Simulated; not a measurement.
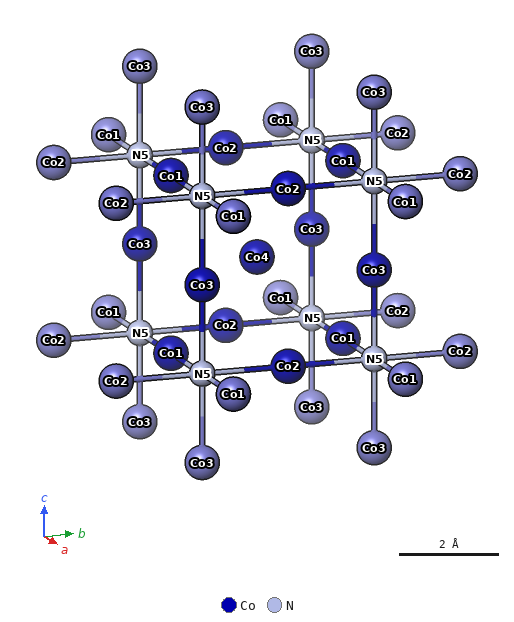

Fig. 1: The structure (ball-and-stick view of the cell of the calculation, seen slightly off an axis; neighbours outside the cell are drawn fainter; atoms are numbered from 1 in the order of the input). An atom can appear more than once, as a periodic image.

## Two runs on Co4N

System: Co4N (5 atoms in the cell).
Method of the first run: DFT PBE, scalar-relativistic, plane waves, PAW, spin-polarised.

The structure derives from a Materials Project entry. Text and figures count atoms from 1; the logs count them from 0 in places.

Input, the first run:
```yaml
crystal:
  lattice:
    - [3.7095306533, 0.0, 0.0]
    - [0.0, 3.7095306533, 0.0]
    - [0.0, 0.0, 3.7095306533]
  atoms:
    - { symbol: Co, position: [0.5, 0.0, 0.0], spin: 3.0 }
    - { symbol: Co, position: [0.0, 0.5, 0.0], spin: 3.0 }
    - { symbol: Co, position: [0.0, 0.0, 0.5], spin: 3.0 }
    - { symbol: Co, position: [0.5, 0.5, 0.5], spin: 3.0 }
    - { symbol: "N", position: [0.0, 0.0, 0.0] }
basis:
  ecutwfc: 420
kpoints:
  mp_grid: { grid: [10, 10, 10] }
hamiltonian:
  xc: pbe
scf:
  occupations: { method: gaussian, width: 0.1 }
  lower_state_search: "off"
output:
  forces: true
  stress: true
  eigenvalues: true
  populations: true
magnetization:
  spin_polarized: true
```

Command:
```bash
dft run input.yaml --threads 1 --pin off --max-ram 2560MiB --backend cpu --events-out ev --progress --plain --runs-dir out
```

Hardware: 1 thread of Intel Xeon @ 2.30GHz (Granite Rapids), 24 GiB of memory available, shared host.

Output, shortened to warnings, some set-up lines, iterations and results (the first run):
```
Basis set: ecut = 420 eV, 1021 PW (Γ), exchange–correlation on 50×50×50 points (8 copies of the dense FFT grid, shifted against one another)
Symmetry: 48 space group operations
k-points: 56 of 1000
Initial density: superposition of atomic densities (chi_scale 0.1, normalization cell, long waves kept (reshape's long-wave potential 0.02 eV rms))
[...]
SCF iter   1: F=—  HF=-20887.689347 eV  |F-HF|=—  |Δ(HF+E_count)|=         —  Δρ=1.95e-1 (↑9.85e-2 ↓1.95e-1)  dr2=1.22e1  dr2_m=7.84e0  M=6.868 μB ∫|m|=7.338 μB  β_m=0.30  …
SCF iter   2: F=—  HF=-20888.423617 eV  |F-HF|=—  |Δ(HF+E_count)|=   7.34e-1  Δρ=3.21e-1 (↑1.16e-1 ↓3.21e-1)  dr2=4.19e1  dr2_m=1.53e1  M=7.230 μB ∫|m|=7.605 μB  β_m=0.30  …
SCF iter   3: F=—  HF=-20887.118758 eV  |F-HF|=—  |Δ(HF+E_count)|=    1.30e0  Δρ=1.15e-1 (↑1.15e-1 ↓1.13e-1)  dr2=1.78e-1  dr2_m=5.93e0  M=7.126 μB ∫|m|=7.692 μB  β_m=0.30  …
SCF iter   4: F=—  HF=-20887.560811 eV  |F-HF|=—  |Δ(HF+E_count)|=   4.42e-1  Δρ=8.70e-2 (↑8.61e-2 ↓8.70e-2)  dr2=8.82e-2  dr2_m=3.44e0  M=6.961 μB ∫|m|=7.524 μB  β_m=0.65  …
SCF iter   5: F=—  HF=-20889.156205 eV  |F-HF|=—  |Δ(HF+E_count)|=    1.60e0  Δρ=1.91e-1 (↑5.30e-2 ↓1.91e-1)  dr2=2.27e1  dr2_m=2.92e0  M=5.951 μB ∫|m|=6.519 μB  β_m=0.33  …
[... 10 lines ...]
SCF iter  16: F=—  HF=-20888.174109 eV  |F-HF|=—  |Δ(HF+E_count)|=   7.44e-7  Δρ=9.15e-5 (↑1.47e-5 ↓9.15e-5)  dr2=4.78e-6  dr2_m=7.39e-7  M=6.308 μB ∫|m|=6.730 μB  β_m=0.92  …
SCF iter  17: F=—  HF=-20888.174109 eV  |F-HF|=—  |Δ(HF+E_count)|=   1.12e-7  Δρ=2.83e-5 (↑5.91e-6 ↓2.83e-5)  dr2=4.87e-7  dr2_m=6.94e-8  M=6.308 μB ∫|m|=6.730 μB  β_m=0.96  …
SCF iter  18: F=-20888.174108 eV  HF=-20888.174109 eV  |F-HF|=6.24e-8  |Δ(HF+E_count)|=   9.02e-9  Δρ=1.06e-5 (↑3.66e-6 ↓1.06e-5)  dr2=6.85e-8  dr2_m=8.97e-9  M=6.308 μB …
SCF iter  19: F=-20888.174109 eV  HF=-20888.174109 eV  |F-HF|=3.20e-9  |Δ(HF+E_count)|=   3.80e-9  Δρ=2.54e-6 (↑7.71e-7 ↓2.54e-6)  dr2=3.70e-9  dr2_m=4.95e-10  M=6.308 μB …
SCF 1 converged in 19 iterations: F = -20888.174109 eV  dr2 = 3.70e-9
SCF converged after 19 iterations
an eigenvalue changed by more than its tolerance at an iteration that met the thresholds in force, so the SCF went on 1 time: the last check found none over its tolerance
Magnetization: 6.3084 μB (39.6542 up, 33.3458 down)
Absolute magnetization: 6.7304 μB (∫|ρ↑−ρ↓|, with the PAW one-centre terms)
Spin contamination: 0.0667 ħ² per cell (⟨S²⟩ above its minimum at these occupations)
Per-site moments (μB) at R_I (Å): [(1.3894019647412184, 0.765090697243125), (1.3894019647412184, 0.765090697243125), (1.3894019647412186, 0.765090697243125), (1.9598179873619395, 1.082001640486715), (0.09945078431434355, 0.765090697243125)]
Free energy (F): -20888.174109 eV
Harris-Foulkes:  -20888.174109 eV  (|F-HF|=3.20e-9)
Internal energy: -20888.135371 eV  (E = F + TS)
E sigma→0 (E₀):  -20888.154740 eV
Entropy (-TS):   -0.038737 eV (-7.747 meV/atom)
Fermi energy:    17.591594 eV
--- Per-component energies (eV) ---
  E_band       = -1038.666282
  E_kinetic    = 1940.722116
  E_local      = -12085.563841  (includes V_loc(G=0)·N_el)
  E_nonlocal   = 1873.755958
  E_hartree    = 5052.298742
  E_xc         = -693.527283
  E_vxc        = -893.864851  (∫ρ·V_xc dr)
  E_paw        = -6191.630959  (= ΣΔE_a)
  E_vpaw       = -1978.309336  (= ΣTr[D̂ρ^β])
  E_aug_tail   = 0.000523  (compensation charges beyond the density's cutoff)
  E_ewald      = -10784.190627
  E_smearing   = -0.038737  (= −TS)
  E_closure    = 0.000000  (closes the sum)
  Σ components = -20888.174109   (vs F -20888.174109, Δ=0.00e0)
--- Forces (eV/Å), atoms counted from 1 ---
  atom   1  Co    -0.00000000    -0.00000000    -0.00000000
  atom   2  Co     0.00000000     0.00000000     0.00000000
  atom   3  Co     0.00000000     0.00000000     0.00000000
  atom   4  Co     0.00000000     0.00000000     0.00000000
  atom   5  N     -0.00000000     0.00000000    -0.00000000
  max |Σ_I F_I| component: 2.91e-28 eV/Å
--- Stress (GPa, compression-positive) ---
        2.348931       0.000000       0.000000
        0.000000       2.348931      -0.000000
        0.000000       0.000000       2.348931
  P = ⅓ Tr σ = 2.3489 GPa (23.489 kbar)
--- Löwdin populations: 5 sites ---
  site symbol       q [e]    m [muB]
     0     Co     16.5531     1.4476
     1     Co     16.5531     1.4476
     2     Co     16.5531     1.4476
     3     Co     16.6665     1.9443
     4      N      5.8334     0.1810
  spilling = 0.011517 (of n_electrons = 73.000000)
```

For the second run the input was changed thus:
```diff
-    - { symbol: Co, position: [0.0, 0.0, 0.5], spin: 3.0 }
-    - { symbol: Co, position: [0.5, 0.5, 0.5], spin: 3.0 }
+    - { symbol: Co, position: [0.0, 0.0, 0.5], spin: -3.0 }
+    - { symbol: Co, position: [0.5, 0.5, 0.5], spin: -3.0 }
```

Predict how the results change.

The energy is the same within 0.01 meV per atom. The net moment of the cell goes from 6.31 to −6.31 μB. The SCF takes 32 iterations against 19. The irreducible k-points go from 56 to 126. On the same kind of shared host the second run took about 3.1 times as long.

Output, shortened to warnings, some set-up lines, iterations and results (the second run):
```
WARN: the starting moments were not kept: 2 of 4 ended reversed and 2 kept their direction, counting a site from 0.1 of the cell's largest site moment. The largest reversed, site 1 (counted from 0, in the order of the report's site_moments_mub), started with +3.0 μB and closes at -1.4e0 μB in its sphere. The starting moments cancel, and the net magnetisation is 6.4e0 μB in size, over 0.1 of its …
Basis set: ecut = 420 eV, 1021 PW (Γ), exchange–correlation on 50×50×50 points (8 copies of the dense FFT grid, shifted against one another)
Symmetry: 16 space group operations
k-points: 126 of 1000
Initial density: superposition of atomic densities (chi_scale 0.1, normalization cell, long waves kept (reshape's long-wave potential 0.02 eV rms))
[...]
SCF iter   1: F=—  HF=-20886.800373 eV  |F-HF|=—  |Δ(HF+E_count)|=         —  Δρ=2.54e-1 (↑2.54e-1 ↓8.98e-2)  dr2=2.33e1  dr2_m=1.09e1  M=1.010 μB ∫|m|=7.130 μB  β_m=0.30  …
SCF iter   2: F=—  HF=-20889.620163 eV  |F-HF|=—  |Δ(HF+E_count)|=    2.82e0  Δρ=3.60e-1 (↑3.60e-1 ↓2.94e-1)  dr2=9.69e1  dr2_m=2.37e1  M=-2.807 μB ∫|m|=7.191 μB  β_m=0.30  …
SCF iter   3: F=—  HF=-20885.895658 eV  |F-HF|=—  |Δ(HF+E_count)|=    3.72e0  Δρ=1.64e-1 (↑1.00e-1 ↓1.64e-1)  dr2=2.69e0  dr2_m=7.75e0  M=-1.567 μB ∫|m|=7.429 μB  β_m=0.30  …
SCF iter   4: F=—  HF=-20887.029052 eV  |F-HF|=—  |Δ(HF+E_count)|=    1.13e0  Δρ=2.46e-1 (↑2.46e-1 ↓8.02e-2)  dr2=2.38e1  dr2_m=9.45e0  M=1.532 μB ∫|m|=6.867 μB  β_m=0.30  …
SCF iter   5: F=—  HF=-20887.083772 eV  |F-HF|=—  |Δ(HF+E_count)|=   5.47e-2  Δρ=1.96e-1 (↑1.35e-1 ↓1.96e-1)  dr2=2.01e1  dr2_m=7.73e0  M=-2.901 μB ∫|m|=7.077 μB  β_m=0.13  …
[... 23 lines ...]
SCF iter  29: F=—  HF=-20888.174382 eV  |F-HF|=—  |Δ(HF+E_count)|=   1.72e-6  Δρ=1.20e-4 (↑1.20e-4 ↓3.21e-5)  dr2=8.82e-6  dr2_m=1.03e-6  M=-6.308 μB ∫|m|=6.730 μB  β_m=0.69  …
SCF iter  30: F=—  HF=-20888.174109 eV  |F-HF|=—  |Δ(HF+E_count)|=   2.73e-4  Δρ=1.03e-4 (↑1.03e-4 ↓3.31e-5)  dr2=7.07e-6  dr2_m=6.74e-7  M=-6.308 μB ∫|m|=6.730 μB  β_m=0.79  …
SCF iter  31: F=—  HF=-20888.174109 eV  |F-HF|=—  |Δ(HF+E_count)|=   1.42e-7  Δρ=4.39e-5 (↑4.39e-5 ↓1.08e-5)  dr2=1.12e-6  dr2_m=1.51e-7  M=-6.308 μB ∫|m|=6.730 μB  β_m=0.89  …
SCF iter  32: F=-20888.174108 eV  HF=-20888.174109 eV  |F-HF|=2.47e-8  |Δ(HF+E_count)|=   1.50e-8  Δρ=8.26e-6 (↑8.26e-6 ↓2.91e-6)  dr2=3.10e-8  dr2_m=6.18e-9  M=-6.308 μB …
SCF 1 converged in 32 iterations: F = -20888.174108 eV  dr2 = 3.10e-8
SCF converged after 32 iterations
Magnetization: -6.3084 μB (33.3458 up, 39.6542 down)
Absolute magnetization: 6.7304 μB (∫|ρ↑−ρ↓|, with the PAW one-centre terms)
Spin contamination: 0.0667 ħ² per cell (⟨S²⟩ above its minimum at these occupations)
Per-site moments (μB) at R_I (Å): [(-1.389404218934271, 0.765090697243125), (-1.389404218934271, 0.765090697243125), (-1.389410737960448, 0.765090697243125), (-1.9598206789347963, 1.082001640486715), (-0.09945170337093505, 0.765090697243125)]
Free energy (F): -20888.174108 eV
Harris-Foulkes:  -20888.174109 eV  (|F-HF|=2.47e-8)
Internal energy: -20888.135371 eV  (E = F + TS)
E sigma→0 (E₀):  -20888.154740 eV
Entropy (-TS):   -0.038737 eV (-7.747 meV/atom)
Fermi energy:    17.591637 eV
--- Per-component energies (eV) ---
  E_band       = -1038.663108
  E_kinetic    = 1940.722310
  E_local      = -12085.551201  (includes V_loc(G=0)·N_el)
  E_nonlocal   = 1873.752545
  E_hartree    = 5052.288535
  E_xc         = -693.527691
  E_vxc        = -893.865397  (∫ρ·V_xc dr)
  E_paw        = -6191.629765  (= ΣΔE_a)
  E_vpaw       = -1978.308494  (= ΣTr[D̂ρ^β])
  E_aug_tail   = 0.000523  (compensation charges beyond the density's cutoff)
  E_ewald      = -10784.190627
  E_smearing   = -0.038737  (= −TS)
  E_closure    = 0.000000  (closes the sum)
  Σ components = -20888.174108   (vs F -20888.174108, Δ=0.00e0)
--- Forces (eV/Å), atoms counted from 1 ---
  atom   1  Co    -0.00000000    -0.00000000     0.00000000
  atom   2  Co     0.00000000     0.00000000     0.00000000
  atom   3  Co    -0.00000000     0.00000000     0.00000000
  atom   4  Co     0.00000000     0.00000000     0.00000000
  atom   5  N     -0.00000000     0.00000000     0.00000000
  max |Σ_I F_I| component: 7.02e-29 eV/Å
--- Stress (GPa, compression-positive) ---
        2.349167       0.000000       0.000000
        0.000000       2.349167       0.000000
        0.000000       0.000000       2.347443
  P = ⅓ Tr σ = 2.3486 GPa (23.486 kbar)
--- Löwdin populations: 5 sites ---
  site symbol       q [e]    m [muB]
     0     Co     16.5531    -1.4476
     1     Co     16.5531    -1.4476
     2     Co     16.5531    -1.4476
     3     Co     16.6665    -1.9443
     4      N      5.8334    -0.1810
  spilling = 0.011517 (of n_electrons = 73.000000)
```

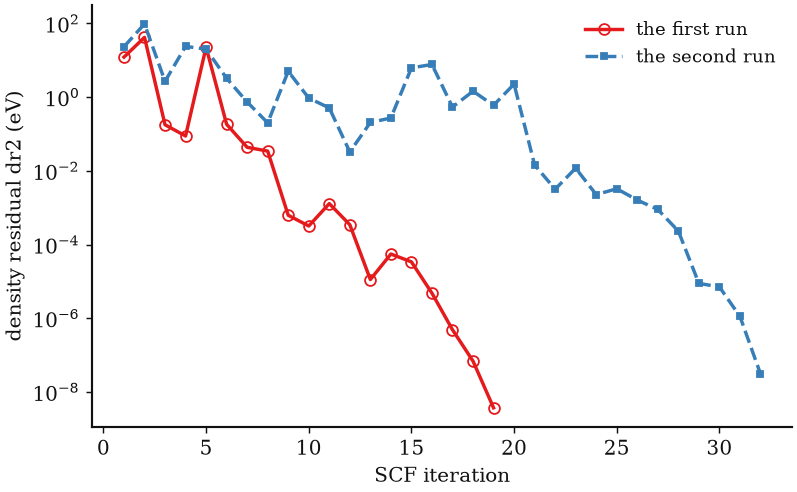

Fig. 2: Convergence of the two runs: density residual dr2 against the SCF iteration. The first run takes 19 iterations in all, and the second run takes 32.

The two runs side by side:

```tsv
quantity	the first run	the second run
outcome	converged	converged
free energy per atom (eV)	−4177.6348	−4177.6348
energy per atom, smearing taken to zero (eV)	−4177.6309	−4177.6309
gap on the mesh (eV)	0.00	0.00
net moment of the cell (μB)	6.31	−6.31
absolute moment of the cell (μB)	6.73	6.73
pressure (GPa)	2.35	2.35
largest force (eV/Å)	0.000	0.000
SCF iterations	19	32
irreducible k-points	56	126
plane waves at Γ	1021	1021
wall time (shared host)	15 s	46 s
```

For the second run: Warnings: some starting moments were not kept.
